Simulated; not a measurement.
GaN: geometry relaxation

GaN (4 atoms in the cell), computed with DFT PBEsol, scalar-relativistic, plane waves, PAW, no spin polarisation.

The structure derives from a Materials Project entry.

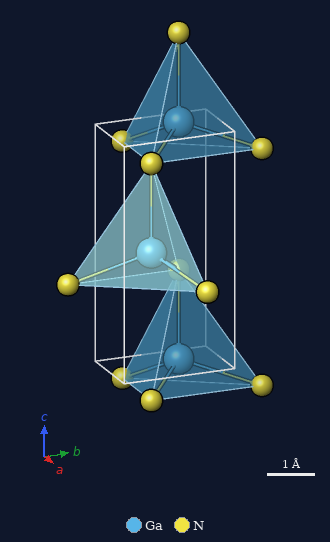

**Figure 1.** The starting structure (polyhedral view of the cell of the calculation, seen slightly off an axis; polyhedra are completed across the faces of the cell).

Results in brief

| quantity | value |
| --- | --- |
| outcome | converged |
| space group (tolerance 0.01 Å) | P6₃mc (186) |
| electrons treated | 36 |
| free energy | −8245.6940 eV |
| Fermi energy | 10.559 eV |
| gap on the k-point mesh | 1.88 eV |
| pressure | −0.02 GPa |
| final volume | 45.49 Å³ |
| largest force (length of the vector) at the end | 0.001 eV/Å |
| final cell | a = 3.183 Å, b = 3.183 Å, c = 5.185 Å, α = 90.00°, β = 90.00°, γ = 120.00° |
| hardware | 8 threads of Arm Neoverse V1, 112 GiB of memory available, shared host |
| wall time | 4.1 s (CPU time 28 s) |
| peak memory | 0.46 GiB |

The input
```yaml
crystal:
  lattice:
    - [3.1889304035, 0.0, 0.0]
    - [-1.5944652018, 2.7616947404, 0.0]
    - [0.0, 0.0, 5.19235725]
  atoms:
    - { symbol: Ga, position: [0.66666667, 0.33333333, 0.49908371] }
    - { symbol: Ga, position: [0.33333333, 0.66666667, 0.99908371] }
    - { symbol: "N", position: [0.66666667, 0.33333333, 0.87591629] }
    - { symbol: "N", position: [0.33333333, 0.66666667, 0.37591629] }
basis:
  ecutwfc: 420
kpoints:
  mp_grid: { grid: [9, 9, 6] }
hamiltonian:
  xc: pbesol
scf:
  occupations: { method: gaussian, width: 0.02 }
output:
  forces: true
  stress: true
  eigenvalues: true
  write_density: true
  write_potential: true
  elf: true
  volumetric_format: npy
relax:
  adjacent_minimum: "off"
  f_tol: 0.005
  max_steps: 80
  cell: { stress_tol: 0.05 }
```

Run as:
```bash
dft run input.yaml --threads 8 --pin off --max-ram 16384MiB --backend cpu --events-out ev --progress --plain --runs-dir out
```

The program's output
```
Engine: dft, aarch64-unknown-linux-gnu
Pseudopotentials: kind: paw
Pseudopotential: Ga, paw, valence charge 13, recommended cutoff 420 eV (normal), Ga.paw
Pseudopotential: N, paw, valence charge 5, recommended cutoff 420 eV (normal), N.paw
Functional definition: PBEsol
  exchange = pbesol_x
  correlation = pbesol_c
Crystal: 4 atoms, lattice volume = 45.728 Å³
Basis set: ecut = 420 eV, 917 PW (Γ), exchange–correlation on 48×48×72 points (8 copies of the dense FFT grid, shifted against one another)
Bands: 22, of which v1, the nominal top of the filled ones, is band 18 counted from 1 (17 counted from 0)
Symmetry: 12 space group operations
Space group: P63mc (ITA 186), of the structure as read, at distance tolerance 3.6e-5 Å
k-points: 48 of 486 (time reversal used)
Non-local potential: Ga, projectors of the file, l = 0: 2, l = 1: 2, l = 2: 3, l = 3: 1
Non-local potential: N, projectors of the file, l = 0: 2, l = 1: 2, l = 2: 1
PAW form: soft (Blöchl's): semilocal exchange-correlation on the pseudo side does not see the compensation charge
PAW frozen core: Ga, regenerated for the run's functional, and the local potential with it (the file was generated under x = pbe(κ = 0.804, μ = 0.2195149727645171), c = pbe(β = 0.06672455060314922))
PAW frozen core: N, regenerated for the run's functional, and the local potential with it (the file was generated under x = pbe(κ = 0.804, μ = 0.2195149727645171), c = pbe(β = 0.06672455060314922))
PAW one-centre angular grid: Ga, 590 points (default); XC on 64 Gauss nodes
PAW one-centre angular grid: N, 110 points (default); XC on 64 Gauss nodes
Initial density: superposition of atomic densities (neutral atoms: chi_scale 0, normalization atom), corrected by the library's trained network
Initial wavefunctions: pseudopotential atomic-orbital guess
Functional: x = pbesol(κ = 0.804, μ = 0.12345679012345678), c = pbesol(β = 0.046)
SCF iter   1: F=—  HF=-8245.713497 eV  |F-HF|=—  |Δ(HF+E_count)|=         —  Δρ=1.27e-2  dr2=7.15e-2  ethr=1.77e-3  ⟨swp⟩=5.3  Hψ=4351  notcnv=0
preconditioner: auto → Resta (q_TF=auto, 2.622 Å⁻¹)  ε∞=5.0  [insulator: Δε(μ)=1.749 eV  Ē_g=16.462 eV  σ=0.020 eV  W_gap=1.00  n_scr=22 (ndim 8)  ℏωp=32.9 eV  f_vac=0.009  D(μ)=0.00/eV (n_scr^D=0)  ε∞_Penn≈5.0]
SCF iter   2: F=—  HF=-8245.693356 eV  |F-HF|=—  |Δ(HF+E_count)|=   2.01e-2  Δρ=1.87e-3  dr2=1.62e-3  ethr=1.99e-4  ⟨swp⟩=2.1  Hψ=1849  notcnv=0
SCF iter   3: F=—  HF=-8245.693169 eV  |F-HF|=—  |Δ(HF+E_count)|=   1.87e-4  Δρ=8.90e-4  dr2=2.72e-4  ethr=4.51e-6  ⟨swp⟩=2.2  Hψ=1433  notcnv=0
SCF iter   4: F=—  HF=-8245.693190 eV  |F-HF|=—  |Δ(HF+E_count)|=   2.12e-5  Δρ=1.60e-4  dr2=1.32e-5  ethr=7.55e-7  ⟨swp⟩=2.0  Hψ=1920  notcnv=0
SCF iter   5: F=—  HF=-8245.693166 eV  |F-HF|=—  |Δ(HF+E_count)|=   2.41e-5  Δρ=1.07e-4  dr2=3.31e-6  ethr=3.66e-8  ⟨swp⟩=2.0  Hψ=1912  notcnv=0
SCF iter   6: F=—  HF=-8245.693168 eV  |F-HF|=—  |Δ(HF+E_count)|=   2.06e-6  Δρ=1.92e-5  dr2=1.25e-7  ethr=9.19e-9  ⟨swp⟩=2.7  Hψ=1896  notcnv=0
SCF iter   7: F=-8245.693168 eV  HF=-8245.693168 eV  |F-HF|=5.21e-9  |Δ(HF+E_count)|=   8.21e-8  Δρ=3.05e-6  dr2=4.15e-9  ethr=2.78e-10  ⟨swp⟩=7.0  Hψ=5855  notcnv=0
SCF 1 converged in 7 iterations: F = -8245.693168 eV  dr2 = 4.15e-9
  greatest PAW one-centre occupation: 0.995 electrons in one spin orbital (limit 2), on the Ga atom at site 0 (counted from 0), in its partial waves of l = 2
relax step   1: F+E_penalty+E_count = -8245.69316828 eV  Δ(F+E_penalty+E_count) = +0.000e0 eV  max|allowed force component| = 5.576e-3 eV/Å  Δτ_max = 0.0000 Å  P = -0.992 GPa  Ω = 45.728 Å³  (7 SCF iters, dr2 threshold 1.00e-7 eV, accepted)
Crystal: 4 atoms, lattice volume = 45.584 Å³
Basis set: ecut = 420 eV, 893 PW (Γ), exchange–correlation on 48×48×72 points (8 copies of the dense FFT grid, shifted against one another)
Initial density: handed on by an earlier stage of this run
Initial wavefunctions: those handed on with the density
iter 1 solved again at ethr=4.91e-7 eV; its pass at ethr=3.10e-3 eV (dr2=1.77e-4 eV) is discarded
SCF iter   1: F=—  HF=-8245.694343 eV  |F-HF|=—  |Δ(HF+E_count)|=         —  Δρ=5.99e-4  dr2=1.80e-4  ethr=4.91e-7  ⟨swp⟩=2.4  Hψ=5244  notcnv=0
preconditioner: auto → Resta (q_TF=auto, 2.623 Å⁻¹)  ε∞=5.0  [insulator: Δε(μ)=1.866 eV  Ē_g=16.507 eV  σ=0.020 eV  W_gap=1.00  n_scr=22 (ndim 8)  ℏωp=33.0 eV  f_vac=0.007  D(μ)=0.00/eV (n_scr^D=0)  ε∞_Penn≈5.0]
SCF iter   2: F=—  HF=-8245.694279 eV  |F-HF|=—  |Δ(HF+E_count)|=   6.35e-5  Δρ=1.36e-4  dr2=7.88e-6  ethr=4.91e-7  ⟨swp⟩=2.0  Hψ=1348  notcnv=0
SCF iter   3: F=—  HF=-8245.694279 eV  |F-HF|=—  |Δ(HF+E_count)|=   1.89e-7  Δρ=7.81e-5  dr2=2.31e-6  ethr=1.11e-9  ⟨swp⟩=9.0  Hψ=8361  notcnv=0
SCF iter   4: F=-8245.694279 eV  HF=-8245.694279 eV  |F-HF|=1.94e-7  |Δ(HF+E_count)|=   3.50e-7  Δρ=1.69e-5  dr2=1.14e-7  ethr=1.11e-9  ⟨swp⟩=6.0  Hψ=6877  notcnv=0
SCF 2 converged in 4 iterations: F = -8245.694279 eV  dr2 = 1.14e-7
  greatest PAW one-centre occupation: 0.995 electrons in one spin orbital (limit 2), on the Ga atom at site 1 (counted from 0), in its partial waves of l = 2
relax step   2: F+E_penalty+E_count = -8245.69427903 eV  Δ(F+E_penalty+E_count) = -1.111e-3 eV  max|allowed force component| = 3.622e-3 eV/Å  Δτ_max = 0.0004 Å  P = -0.392 GPa  Ω = 45.584 Å³  energy of the carried Pulay correction = +4.756e-4 eV  (4 SCF iters, dr2 threshold 4.00e-7 eV, accepted)
Crystal: 4 atoms, lattice volume = 45.490 Å³
iter 1 solved again at ethr=2.17e-7 eV; its pass at ethr=3.10e-3 eV (dr2=7.82e-5 eV) is discarded
SCF iter   1: F=—  HF=-8245.694743 eV  |F-HF|=—  |Δ(HF+E_count)|=         —  Δρ=3.93e-4  dr2=7.93e-5  ethr=2.17e-7  ⟨swp⟩=2.2  Hψ=5095  notcnv=0
preconditioner: auto → Resta (q_TF=auto, 2.624 Å⁻¹)  ε∞=5.0  [insulator: Δε(μ)=1.878 eV  Ē_g=16.521 eV  σ=0.020 eV  W_gap=1.00  n_scr=22 (ndim 8)  ℏωp=33.0 eV  f_vac=0.007  D(μ)=0.00/eV (n_scr^D=0)  ε∞_Penn≈5.0]
SCF iter   2: F=—  HF=-8245.694706 eV  |F-HF|=—  |Δ(HF+E_count)|=   3.69e-5  Δρ=8.74e-5  dr2=3.84e-6  ethr=2.17e-7  ⟨swp⟩=2.0  Hψ=1348  notcnv=0
SCF iter   3: F=—  HF=-8245.694706 eV  |F-HF|=—  |Δ(HF+E_count)|=   4.91e-8  Δρ=5.22e-5  dr2=1.14e-6  ethr=1.11e-9  ⟨swp⟩=9.0  Hψ=7784  notcnv=0
SCF iter   4: F=-8245.694706 eV  HF=-8245.694706 eV  |F-HF|=4.76e-9  |Δ(HF+E_count)|=   2.12e-7  Δρ=6.98e-6  dr2=1.90e-8  ethr=1.11e-9  ⟨swp⟩=8.9  Hψ=7261  notcnv=0
SCF 3 converged in 4 iterations: F = -8245.694706 eV  dr2 = 1.90e-8
relax step   3: F+E_penalty+E_count = -8245.69470630 eV  Δ(F+E_penalty+E_count) = -4.273e-4 eV  max|allowed force component| = 1.053e-3 eV/Å  Δτ_max = 0.0001 Å  P = +0.005 GPa  Ω = 45.490 Å³  energy of the carried Pulay correction = +7.876e-4 eV  (4 SCF iters, dr2 threshold 4.00e-7 eV, accepted)
Initial wavefunctions: pseudopotential atomic-orbital guess (no wavefunctions were taken with the density)
iter 1 solved again at ethr=2.09e-8 eV; its pass at ethr=3.10e-3 eV (dr2=7.51e-6 eV) is discarded
SCF iter   1: F=—  HF=-8245.694025 eV  |F-HF|=—  |Δ(HF+E_count)|=         —  Δρ=2.78e-5  dr2=6.20e-8  ethr=2.09e-8  ⟨swp⟩=3.1  Hψ=7502  notcnv=0
preconditioner: auto → Resta (q_TF=auto, 2.624 Å⁻¹)  ε∞=5.0  [insulator: Δε(μ)=1.875 eV  Ē_g=16.521 eV  σ=0.020 eV  W_gap=1.00  n_scr=22 (ndim 8)  ℏωp=33.0 eV  f_vac=0.007  D(μ)=0.00/eV (n_scr^D=0)  ε∞_Penn≈5.0]
SCF iter   2: F=—  HF=-8245.694012 eV  |F-HF|=—  |Δ(HF+E_count)|=   1.39e-5  Δρ=1.58e-5  dr2=2.86e-8  ethr=1.72e-10  ⟨swp⟩=2.0  Hψ=1920  notcnv=0
SCF iter   3: F=—  HF=-8245.694012 eV  |F-HF|=—  |Δ(HF+E_count)|=   2.83e-8  Δρ=6.31e-6  dr2=4.90e-9  ethr=7.94e-11  ⟨swp⟩=3.0  Hψ=2161  notcnv=0
SCF iter   4: F=—  HF=-8245.694012 eV  |F-HF|=—  |Δ(HF+E_count)|=   6.50e-9  Δρ=1.01e-6  dr2=3.28e-10  ethr=1.36e-11  ⟨swp⟩=2.0  Hψ=1874  notcnv=0
SCF iter   5: F=—  HF=-8245.694012 eV  |F-HF|=—  |Δ(HF+E_count)|=  1.91e-10  Δρ=4.33e-7  dr2=9.96e-11  ethr=1.00e-12  ⟨swp⟩=2.0  Hψ=1733  notcnv=0
SCF iter   6: F=-8245.694012 eV  HF=-8245.694012 eV  |F-HF|=0.00e0  |Δ(HF+E_count)|=  8.73e-11  Δρ=8.89e-8  dr2=4.74e-12  ethr=1.00e-12  ⟨swp⟩=5.0  Hψ=4637  notcnv=0
SCF 4 converged in 6 iterations: F = -8245.694012 eV  dr2 = 4.74e-12
relax step   4: F+E_penalty+E_count = -8245.69401154 eV  Δ(F+E_penalty+E_count) = +6.948e-4 eV  max|allowed force component| = 1.104e-3 eV/Å  Δτ_max = 0.0000 Å  P = -0.018 GPa  Ω = 45.490 Å³  stress off target by 2.35e-2 GPa  SCF on the basis re-selected at this cell (its energy is not comparable with the rows above)  (6 SCF iters)
```

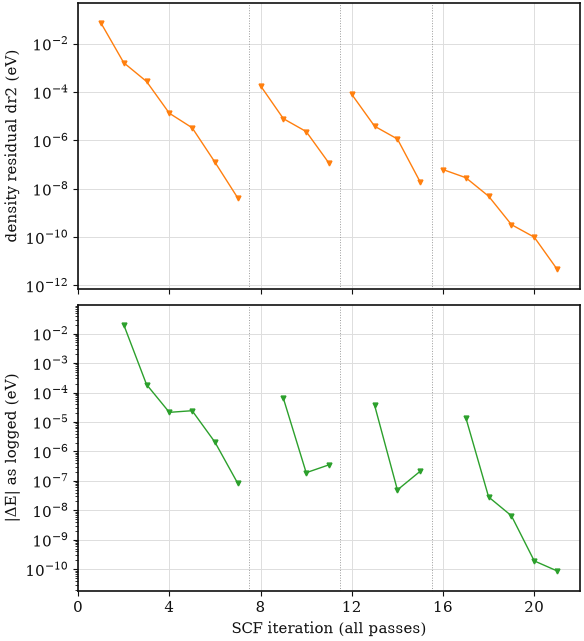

**Figure 2.** Convergence of the self-consistent field: density residual dr2 and size of the energy change against the SCF iteration. The dotted lines part the SCF passes of the relaxation: geometry steps, rejected trials and re-solves on a re-selected basis. The passes take 7, 4, 4 and 6 iterations.

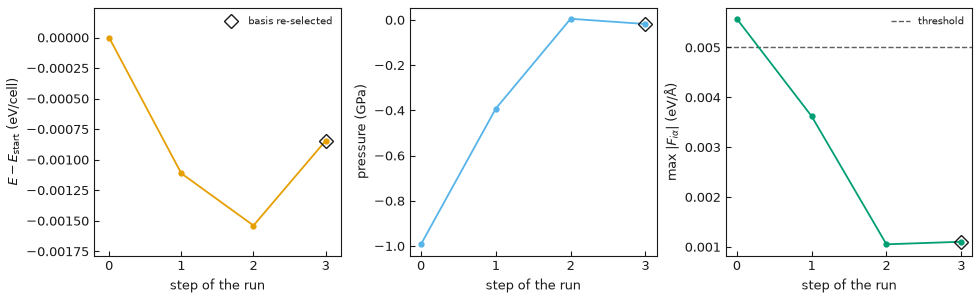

**Figure 3.** Progress of the relaxation, step by step (the first geometry is step 0 here and step 1 in the log). No atom moves by more than 0.005 Å relative to the cell. Cell: a = b 3.189 → 3.183 Å (−0.2 %), c 5.192 → 5.185 Å (−0.1 %). Volume −0.5 %. The space group stays P6_3mc (No. 186). Over 2 geometry steps the energy falls by 1.5 meV per cell of the calculation. Largest force component: 0.0056 eV/Å at the start, 0.0011 eV/Å at the end. Pressure: −0.99 GPa at the start and −0.02 GPa at the end. A last SCF at the same geometry on a re-selected plane-wave basis shifts the energy by +0.7 meV per cell of the calculation. (Atoms are counted from 1 in the order of the input.)

```
basis re-selected at this cell: Δ(F+E_penalty+E_count) = +6.948e-4 eV, ΔP = -0.023 GPa vs the last step (what re-selecting the basis moved, of the pressure what is left beyond the Pulay correction that the steps carried, after the strain that the cell walked since its last selection, with what the two solves' SCF thresholds leave and, on support functions, any second-order correction that the steps lacked; it is no measure of the basis error at this ecutwfc). This SCF's stress stands 2.35e-2 GPa from its target on what of the cell is left free (relax.cell.stress_tol is 5.00e-2 GPa) and its largest allowed force component is 1.10e-3 eV/Å (relax.f_tol is 5.00e-3 eV/Å): within both
SCF converged after 6 iterations
Free energy (F): -8245.694012 eV
Harris-Foulkes:  -8245.694012 eV  (|F-HF|=0.00e0)
Internal energy: -8245.694012 eV  (E = F + TS)
E sigma→0 (E₀):  -8245.694012 eV
Fermi energy:    10.559497 eV
--- Per-component energies (eV) ---
  E_band       = -13.170655
  E_kinetic    = 493.532983
  E_local      = -3897.504202  (includes V_loc(G=0)·N_el)
  E_nonlocal   = 951.064494
  E_hartree    = 1790.960862
  E_xc         = -255.409179
  E_vxc        = -267.767381  (∫ρ·V_xc dr)
  E_paw        = -4152.066343  (= ΣΔE_a)
  E_vpaw       = -874.418292  (= ΣTr[D̂ρ^β])
  E_aug_tail   = 0.000111  (compensation charges beyond the density's cutoff)
  E_ewald      = -3178.054891
  E_core_change = 1.782153  (= ΣΔE_core)
  E_smearing   = -0.000000  (= −TS)
  E_closure    = -0.000000  (closes the sum)
  Σ components = -8245.694012   (vs F -8245.694012, Δ=0.00e0)
--- Forces (eV/Å), atoms counted from 1 ---
  atom   1  Ga    -0.00000000     0.00000000     0.00110334
  atom   2  Ga     0.00000000    -0.00000000     0.00110334
  atom   3  N     -0.00000000    -0.00000000    -0.00110379
  atom   4  N      0.00000000    -0.00000000    -0.00110379
  max |Σ_I F_I| component: 9.01e-7 eV/Å
--- Stress (GPa, compression-positive) ---
       -0.023479      -0.000000       0.000000
       -0.000000      -0.023479      -0.000000
        0.000000      -0.000000      -0.006544
  P = ⅓ Tr σ = -0.0178 GPa (-0.178 kbar)
--- Band table (eV; the first three rows and the last of 48) ---
  k-point 0: bands = ["-6.3872", "-5.4551", "-3.8621", "-3.8467", "-3.8467", "-3.7850", "-3.7850", "-3.5901", "-3.5901", "-3.4903", "-3.4903", "-2.2234", "2.4684", "8.5744", "8.5744", "9.5785", "9.6219", "9.6219", "11.4969", "13.8222", "18.7286", "19.4376"]
  k-point 1: bands = ["-6.3049", "-5.4865", "-3.8453", "-3.8453", "-3.8399", "-3.7916", "-3.7916", "-3.5808", "-3.5808", "-3.4947", "-3.4947", "-2.5131", "2.9850", "8.6407", "8.6407", "8.7587", "9.5486", "9.5486", "12.1853", "13.8773", "18.5359", "19.4693"]
  k-point 2: bands = ["-6.0857", "-5.5984", "-3.8392", "-3.8392", "-3.8079", "-3.8079", "-3.7476", "-3.5579", "-3.5579", "-3.5084", "-3.5084", "-3.0680", "4.2145", "7.3106", "8.8259", "8.8259", "9.3498", "9.3498", "13.1792", "13.9684", "18.1347", "18.5586"]
  k-point 47: bands = ["-5.2813", "-5.2813", "-3.7266", "-3.7266", "-3.7101", "-3.7101", "-3.5698", "-3.5698", "-3.5448", "-3.5448", "-1.7656", "-1.7656", "3.3898", "3.3898", "5.3492", "5.3492", "8.1230", "8.1230", "15.9625", "15.9625", "16.8237", "16.8237"]
--- Relaxed structure (3 steps of the walk, 3 accepted, 1 SCFs on fresh bases) ---
  F+E_penalty+E_count = -8245.69401154 eV   max|allowed force component| = 1.104e-3 eV/Å   (the final SCF, on the basis selected at the relaxed cell)
  cell:  # Å, volume = 45.4899 Å³
    - [3.182801755429529, 2.8812062974946945e-11, -4.120952192643607e-19]
    - [-1.5914008777397166, 2.7563871753972724, 3.599409311800446e-19]
    - [-6.709916268699377e-19, 2.893401258906064e-19, 5.185199502519441]
  atoms:
    - { symbol: Ga, position: [0.6666666666666665, 0.33333333333333326, 0.49917476324057725] }
    - { symbol: Ga, position: [0.33333333333333326, 0.6666666666666665, 0.9991747632405772] }
    - { symbol: N, position: [0.6666666666666665, 0.33333333333333326, 0.8758252367594228] }
    - { symbol: N, position: [0.33333333333333326, 0.6666666666666665, 0.37582523675942275] }
```

Trajectory as extended XYZ (Å, eV, eV/Å), 4 frames, from step=1 to step=4
```
4
Lattice="3.1889 0.0000 0.0000 -1.5945 2.7617 0.0000 0.0000 0.0000 5.1924" Properties=species:S:1:pos:R:3:forces:R:3 step=1 energy=-8245.69317 pressure_GPa=-0.99
Ga    1.5945    0.9206    2.5914    0.0000   0.0000   0.0056
Ga    0.0000    1.8411    5.1876    0.0000   0.0000   0.0056
N     1.5945    0.9206    4.5481    0.0000   0.0000  -0.0056
N     0.0000    1.8411    1.9519    0.0000   0.0000  -0.0056
4
Lattice="3.1850 0.0000 0.0000 -1.5925 2.7583 0.0000 0.0000 0.0000 5.1889" Properties=species:S:1:pos:R:3:forces:R:3 step=2 energy=-8245.69428 pressure_GPa=-0.39
Ga    1.5925    0.9194    2.5901    0.0000   0.0000   0.0036
Ga    0.0000    1.8388    5.1845    0.0000   0.0000   0.0036
N     1.5925    0.9194    4.5447    0.0000   0.0000  -0.0036
N     0.0000    1.8388    1.9502    0.0000   0.0000  -0.0036
4
Lattice="3.1828 0.0000 0.0000 -1.5914 2.7564 0.0000 0.0000 0.0000 5.1852" Properties=species:S:1:pos:R:3:forces:R:3 step=3 energy=-8245.69471 pressure_GPa=0.01
Ga    1.5914    0.9188    2.5883    0.0000   0.0000   0.0010
Ga    0.0000    1.8376    5.1809    0.0000   0.0000   0.0010
N     1.5914    0.9188    4.5413    0.0000   0.0000  -0.0011
N     0.0000    1.8376    1.9487    0.0000   0.0000  -0.0011
4
Lattice="3.1828 0.0000 0.0000 -1.5914 2.7564 0.0000 0.0000 0.0000 5.1852" Properties=species:S:1:pos:R:3:forces:R:3 step=4 energy=-8245.69401 pressure_GPa=-0.02
Ga    1.5914    0.9188    2.5883    0.0000   0.0000   0.0011
Ga    0.0000    1.8376    5.1809    0.0000   0.0000   0.0011
N     1.5914    0.9188    4.5413    0.0000   0.0000  -0.0011
N     0.0000    1.8376    1.9487    0.0000   0.0000  -0.0011
```

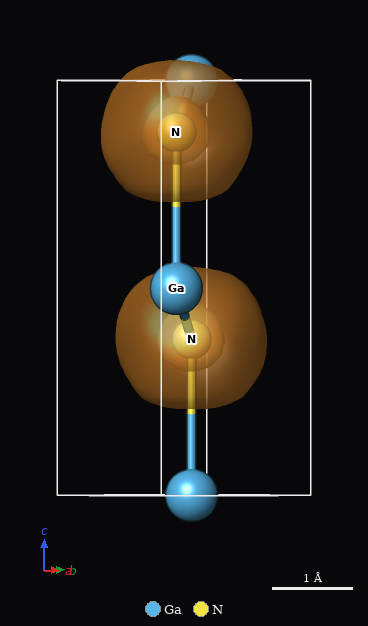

**Figure 4.** Isosurface of the ELF at 0.65 (orange), seen at an oblique angle. Only the valence region is drawn (cores and ρ < 0.01 e/Å³ removed). Sticks mark near contacts. The outline is the cell set on symmetry axes. Profiles from the grid: Ga–N (1.95 Å): the ELF is about 0.50 at the midpoint. The plotted fields are those of the smooth pseudo-waves, so they aren't physical inside the PAW spheres.

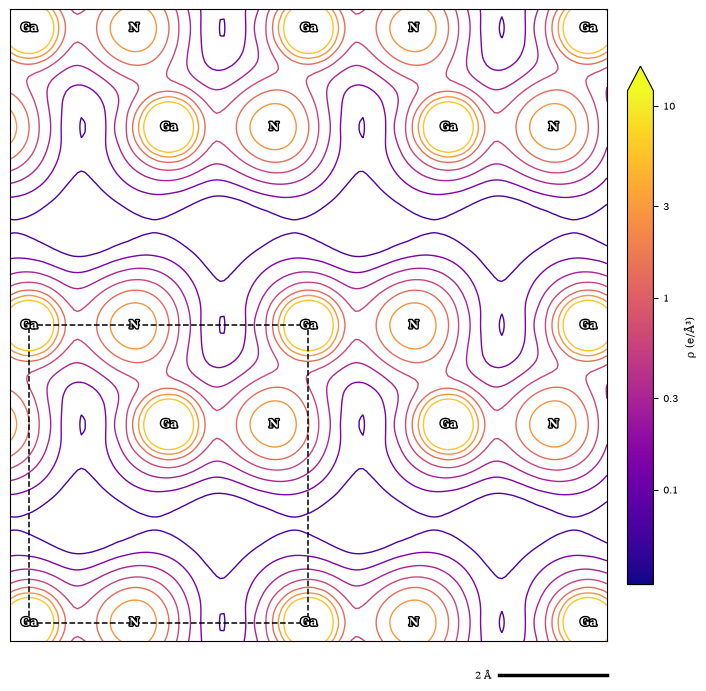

**Figure 5.** Valence electron density on the (110) plane of the conventional cell. Atoms in the plane: Ga and N. Ga–N (1.95 Å): the density is about 0.75 e/Å³ at the midpoint. Away from the nuclei the density in this plane falls to 0.03 e/Å³ at its lowest.

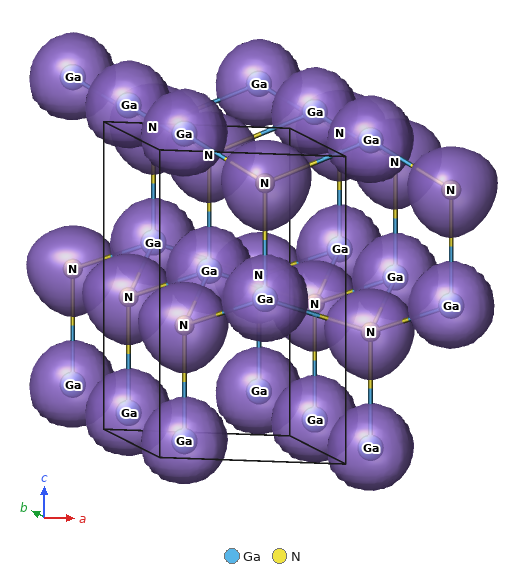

**Figure 6.** Isosurface of the valence pseudo-density at 1 e/Å³ (purple), seen slightly off an axis. Sticks mark near contacts. The outline is the cell set on symmetry axes. At this value the density breaks into separate islands; it holds about 70 % of the electrons treated as valence (semicore included). It is pinched off along the Ga–N (1.95 Å) contacts. On the grid the lowest density along these lines, outside the cores, is 0.73 e/Å³ (Ga–N, 1.95 Å).
